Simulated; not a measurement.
The calculation's input:

```
crystal:
  lattice:
    - [0.0, 3.068604316, 3.068604316]
    - [3.068604316, 0.0, 3.068604316]
    - [3.068604316, 3.068604316, 0.0]
  atoms:
    - { symbol: Ga, position: [0.0, 0.0, 0.0] }
    - { symbol: Sb, position: [0.75, 0.75, 0.75] }
basis:
  ecutwfc: 420
kpoints:
  mp_grid: { grid: [12, 12, 12] }
hamiltonian:
  xc: pbe
scf:
  occupations: { method: gaussian, width: 0.1 }
output:
  forces: true
  stress: true
  eigenvalues: true
  write_density: true
  write_potential: true
  elf: true
  volumetric_format: npy
relax:
  adjacent_minimum: "off"
  f_tol: 0.005
  max_steps: 80
  cell: { stress_tol: 0.05 }
```

Command:

```sh
dft run input.yaml --threads 4 --pin off --max-ram 10240MiB --backend cpu --events-out ev --progress --plain --runs-dir out
```

Below, planes, directions and counts refer to the conventional cell (a = 6.22 Å, b = 6.22 Å, c = 6.22 Å, α = 90.00°, β = 90.00°, γ = 90.00°).

The fields are those of the run's last geometry, not of the input's.

Space group F-43m; a structure from a database of computed crystals, not necessarily the ambient phase.

Computed with DFT PBE, scalar-relativistic, plane waves, PAW.

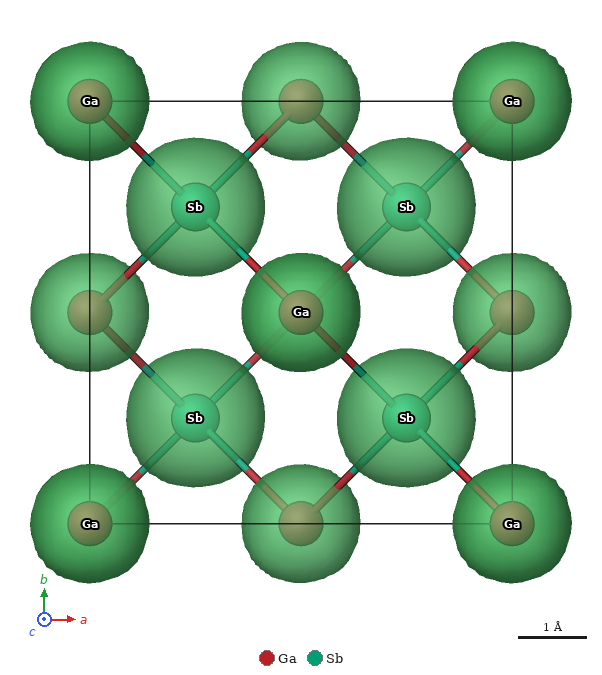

GaSb. Isosurface of the valence pseudo-density at 0.5 e/Å³ (green), seen along the c axis. Sticks mark near contacts.

Core electrons are frozen (PAW), and the valence fields are smoothed inside the atomic spheres.

Q: How is the density connected at this value?

A: At this value the density breaks into separate islands; it holds about 75 % of the electrons treated as valence (semicore included). It bridges none of the near contacts. It is pinched off along the sampled Ga–Sb (2.69 Å) contacts. On the grid the lowest density along these lines, outside the cores, is 0.38 e/Å³ (Ga–Sb, 2.69 Å).

Q: Does the calculation make it a metal, or give it a gap?

A: It has no gap at the Fermi level at this level of theory.
